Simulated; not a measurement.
## Hf2S: an electron-density study

Space group P6_3/mmc; the calculation finds a residual pressure of about 2 GPa at this fixed cell. The cell comes from a database of computed structures, not from a measurement.

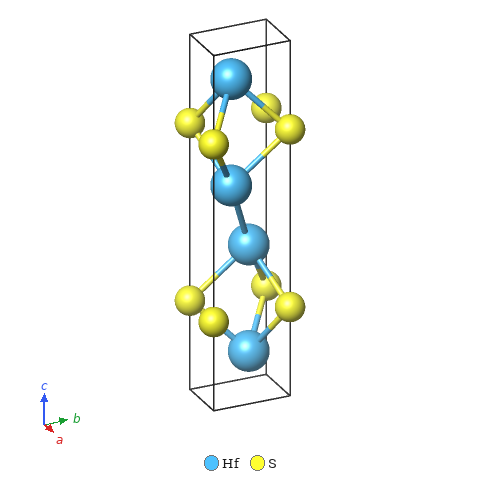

The conventional cell.

Input file:

```
crystal:
  lattice:
    - [3.3742737662, 0.0, 0.0]
    - [-1.6871368831, 2.9222068008, 0.0]
    - [0.0, 0.0, 11.71740703]
  atoms:
    - { symbol: Hf, position: [0.66666667, 0.33333333, 0.89981164] }
    - { symbol: Hf, position: [0.33333333, 0.66666667, 0.39981164] }
    - { symbol: Hf, position: [0.66666667, 0.33333333, 0.60018836] }
    - { symbol: Hf, position: [0.33333333, 0.66666667, 0.10018836] }
    - { symbol: S, position: [0.0, 0.0, 0.75] }
    - { symbol: S, position: [0.0, 0.0, 0.25] }
basis:
  ecutwfc: 500
  fft_grid_basis: typed
kpoints:
  mp_grid: { grid: [9, 9, 2] }
hamiltonian:
  xc: pbe
  pseudopotentials: { kind: paw }
scf:
  occupations: { method: gaussian, width: 0.05 }
output:
  forces: true
  stress: true
  eigenvalues: true
  bader: true
  write_density: true
  volumetric_format: npy
  elf: true
```

Run with:

```sh
dft run input.yaml --threads 2 --pin off --max-ram 4096MiB --backend cpu --events-out ev --progress --plain --runs-dir out
```

The picture shows the conventional cell (a = 3.37 Å, b = 3.37 Å, c = 11.72 Å, α = 90.00°, β = 90.00°, γ = 120.00°).

These are results of an electronic-structure code, DFT PBE, scalar-relativistic, plane waves, PAW, not measurements.

Core electrons are frozen (PAW), so the maps are meaningful between the atoms, not at the nuclei.

## 1. Bonding charge

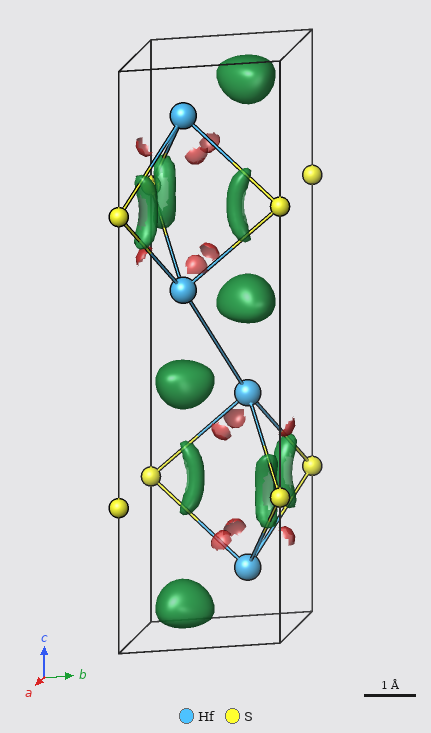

Bonding charge density, ρ(crystal) − Σ ρ(neutral atoms): green surfaces at +0.06 and red ones at −0.06 e/Å³, in the conventional cell seen slightly off an axis (the regions close to the nuclei are left out). Cores are masked to 1.0 Å (Hf) and 0.7 Å (S).

> What does the deformation density say about the bonding?

Hf–S (2.62 Å): Δρ is +0.03 e/Å³ at the midpoint.
Hf–Hf (3.05 Å): Δρ is +0.012 e/Å³ at the midpoint.
Over the whole cell, outside the masked cores, the largest gain, 0.09 e/Å³, lies 1.9 Å from a hafnium nucleus, and the largest loss lies at the edge of the masked core of Hf.
The rearranged charge, half the integral of |Δρ|, is about 0.24 e an atom.
Bader charges: Hf +0.69 and S −1.37 e.

## 2. States by energy

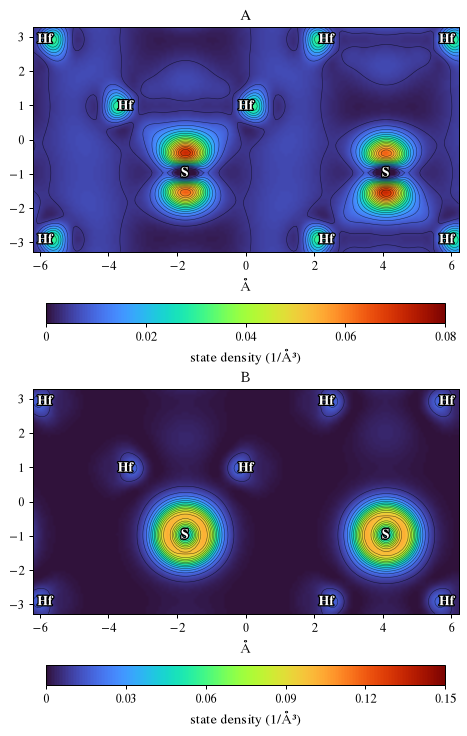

Hf2S: densities of the states in two energy windows, on the (110) plane of the conventional cell.

> The windows, about the Fermi level, are −15.6 to −14.2 eV and −5.3 to −2.7 eV. Which panel shows which?

Panel A: −5.3 to −2.7 eV, the middle third of the occupied valence band, mainly S 3p (55 %), Hf 5d (30 %) and Hf 6s (15 %).
Panel B: −15.6 to −14.2 eV, a separate group of bands (semicore or deep states), mainly S 3s (75 %), Hf 5d (15 %) and Hf 6s (10 %).
The characters are Löwdin shares on a minimal set of atomic orbitals.

## 3. Change of volume

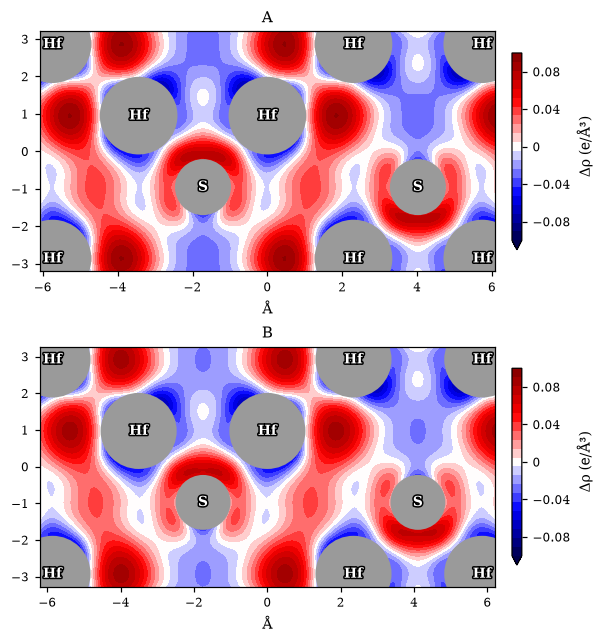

Hf2S: deformation density on the (110) plane of the conventional cell at two volumes, with the same fractional coordinates and one colour scale. Grey discs cover the cores. Panel A has 94 % of the volume of panel B.

> What changes between the database cell and the scaled one?

From B to A, Hf–S goes from 2.62 to 2.57 Å, and Δρ at its midpoint from +0.026 to +0.029 e/Å³.
The pressure is 2 GPa in B and 12 GPa in A.
Bader charges in B: Hf +0.69 and S −1.37 e; in A: Hf +0.68 and S −1.36 e.
The rearranged charge is 0.24 e an atom in B and 0.24 e in A.

## 4. Moving an atom

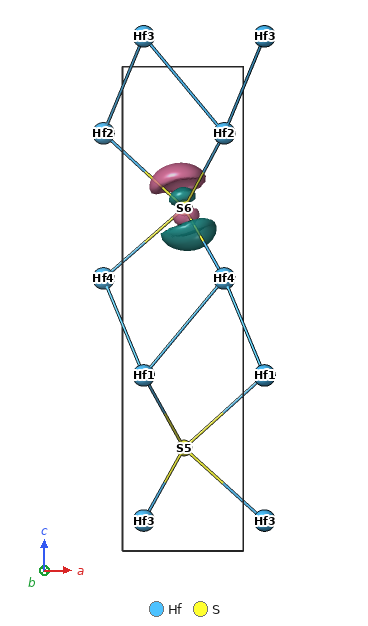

Hf2S: one atom of the 6-atom cell (and its periodic copies) was moved a little. Density after less density before, teal at +0.06 and pink at −0.06 e/Å³, seen along the b axis; cell a = 3.37 Å, b = 3.37 Å, c = 11.72 Å, α = 90.00°, β = 90.00°, γ = 120.00°. The lobes lie largely inside the PAW sphere, where the density is a smoothed one.

> Which atom moved, and which way?

S6 moved towards the teal lobe, downwards in the picture. In the run the shift was 0.05 Å roughly along [1 0 −1] in the axes of the cell drawn.

> What restoring force does the calculation give for this move?

The force on it changes by 0.53 eV/Å along the move, against it: a stiffness of about 11 eV/Å² for this sublattice shift.

## 5. Putting it together

Charge passes from Hf (Pauling electronegativity 1.30) to S (2.58), the direction that the scale predicts; the Bader charges fall short of whole formal charges, as they usually do. The two pressures give a mean stiffness −ΔP/Δln V of about 159 GPa over this range, with the atoms held at their fractional positions.

Run times: 48 s (base cell), 19 s (state densities), 45 s (scaled cell) and 2 min (moved atom), on 2 threads of Arm Neoverse N1, with other jobs on the host.
